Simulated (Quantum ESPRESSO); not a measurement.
## Ni: 7 runs along one coordinate

System: Ni (P6₃/mmc, 2 atoms in the cell).
Method: Kohn-Sham DFT of a periodic cell, PBE, SSSP 1.3 efficiency PBE, spin-polarised (Quantum ESPRESSO 7.5).

The 7 runs differ only in the geometry, by an even scaling of the cell at fixed fractional positions. The structure derives from a Materials Project entry.

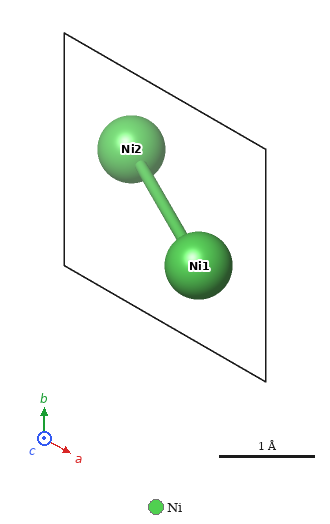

Figure 1. The structure of run 4 (ball-and-stick view of the cell of the calculation, along the c axis; atoms are numbered from 1 in the order of the input).

### Input of run 4
```
&CONTROL
  calculation = 'scf'
  prefix = 'pwscf'
  outdir = './tmp'
  pseudo_dir = './pseudo'
  tprnfor = .true.
  tstress = .true.
  disk_io = 'nowf'
/
&SYSTEM
  ibrav = 0
  nat = 2
  ntyp = 1
  ecutwfc = 55
  ecutrho = 440
  nbnd = 29
  occupations = 'smearing'
  smearing = 'fd'
  degauss = 0.00367493
  nspin = 2
  starting_magnetization(1) = 0.0556
/
&ELECTRONS
  conv_thr = 4d-10
  electron_maxstep = 120
  mixing_beta = 0.3
/
ATOMIC_SPECIES
Ni    58.6934 ni_pbe_v1.4.uspp.F.UPF
CELL_PARAMETERS angstrom
   2.4480228978    0.0000000000    0.0000000000
  -1.2240114489    2.1200500186    0.0000000000
   0.0000000000    0.0000000000    4.0728075700
ATOMIC_POSITIONS crystal
Ni     0.6666666667    0.3333333333    0.7500000000
Ni     0.3333333333    0.6666666667    0.2500000000
K_POINTS automatic
12 12 7 0 0 0
```

Command:
```bash
OMP_NUM_THREADS=1 mpirun -n 2 pw.x -nk 2 -in pw.in > pw.out
```

Lattice vectors (Å) and fractional positions of run 4:
```
   2.448023    0.000000    0.000000
  -1.224011    2.120050    0.000000
   0.000000    0.000000    4.072808
Ni  0.666667  0.333333  0.750000
Ni  0.333333  0.666667  0.250000
```

Run 6 differs from it as follows:
```diff
-   2.4480228978    0.0000000000    0.0000000000
-  -1.2240114489    2.1200500186    0.0000000000
-   0.0000000000    0.0000000000    4.0728075700
+   2.4802374197    0.0000000000    0.0000000000
+  -1.2401187098    2.1479486129    0.0000000000
+   0.0000000000    0.0000000000    4.1264032895
```

### Results, with one run withheld

```csv
run,volume per atom (Å³),"free energy per atom, from the lowest run given (meV)",pressure (GPa)
1,9.935,66.86,23.58
2,10.146,39.47,17.42
3,10.357,19.70,11.95
4,10.569,6.78,7.16
5,10.780,0.00,2.70
6,10.992,?,?
7,11.203,2.21,−4.65
```

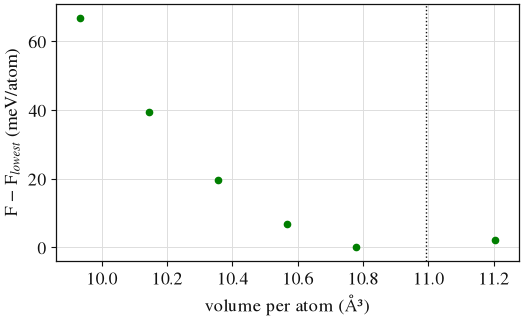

Figure 2. Free energy per atom of the runs given; the dotted line marks run 6.

Estimate the energy of run 6 from the others.

A cubic polynomial in V^(−2/3) (the Birch–Murnaghan form), fitted to the 6 runs given, misses them by at most 0.02 meV per atom. With x = V^(−2/3) − 0.20875 Å⁻², it reads F = 11.138 + 4353 x + 3.8017e+05 x² + 8.0848e+05 x³ (meV per atom). At run 6 it gives −1.33 meV per atom, and the run itself gives −1.34. The slope of the fit gives a pressure −dF/dV of −0.92 GPa there, and the run prints −1.21 GPa. The two needn't agree exactly: the fit is approximate, and the printed stress carries an error of its own. The fit has its minimum at 10.940 Å³ per atom, where V d²F/dV² gives 196 GPa. Cell shape and fractional positions are held, so this is the stiffness under even scaling; the relaxed bulk modulus wasn't computed.

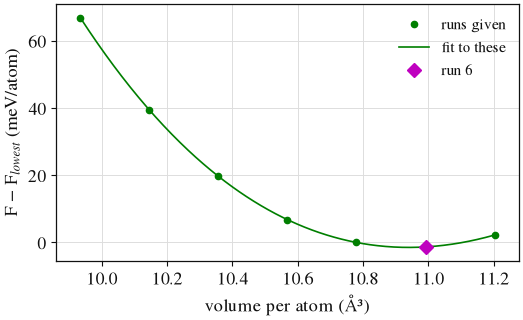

Figure 3. The fit and the withheld run.

### Some lines of the output (run 6)
```
[...]
     total energy              =    -686.55556725 Ry
     total energy              =    -686.55766025 Ry
     total energy              =    -686.55774342 Ry
     total energy              =    -686.55774401 Ry
     total energy              =    -686.55774562 Ry
     total energy              =    -686.55774748 Ry
     total energy              =    -686.55774757 Ry
     total energy              =    -686.55774762 Ry
     total energy              =    -686.55774763 Ry
     the Fermi energy is    17.6984 ev
!    total energy              =    -686.55774764 Ry
     The total energy is F=E-TS. E is the sum of the following terms:
     Computing stress (Cartesian axis) and pressure
          total   stress  (Ry/bohr**3)                   (kbar)     P=      -12.07
```

Run times: 7 timed runs behind this (PBE single point; inputs of 2 atoms) needed 44 to 47 s of wall time each (median 46 s), on 2 MPI ranks of Arm Neoverse V1. The hosts were shared with other jobs, which can slow a run.
